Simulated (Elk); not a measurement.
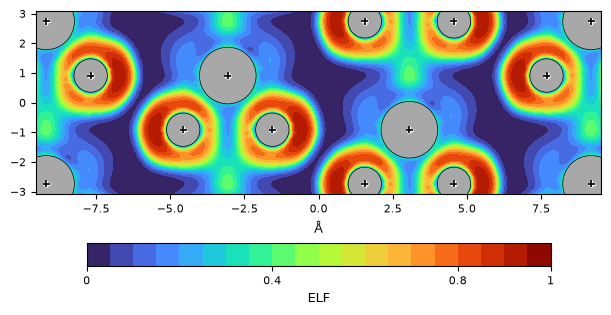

The electron localisation function on a plane through atoms (crosses mark nuclei in the plane; grey discs cover the cores).

All numbers below come from DFT, PBE, all-electron APW+lo, Dirac cores, scalar-relativistic bands (Elk).

Candidates:
A. LaSb, a = 4.17 Å, b = 4.17 Å, c = 3.50 Å, α = 90.00°, β = 90.00°, γ = 90.00°. Space group P4/mmm; a structure from a database of computed crystals, not necessarily the ambient phase.
B. MoS₂, a = 3.16 Å, b = 3.16 Å, c = 18.37 Å, α = 90.00°, β = 90.00°, γ = 120.00°. Space group R3m; computed without spin polarisation.

Which system is this?

Answer. Candidate B: MoS₂ on the (110) plane of the conventional cell, which holds Mo and S. Mo–S (2.36 Å): the ELF peaks at about 0.80 in the valence shell of S, 0.9 Å from its nucleus, and is about 0.45 at the midpoint.

Of two timed runs behind this (inputs of 2 to 3 atoms), the shorter took 67 s of wall time and the longer 22 min, on one thread of Arm Neoverse V1 or Arm Neoverse V2. Launch command: `OMP_NUM_THREADS=1 elk`. The hosts were shared, so the times are rough.
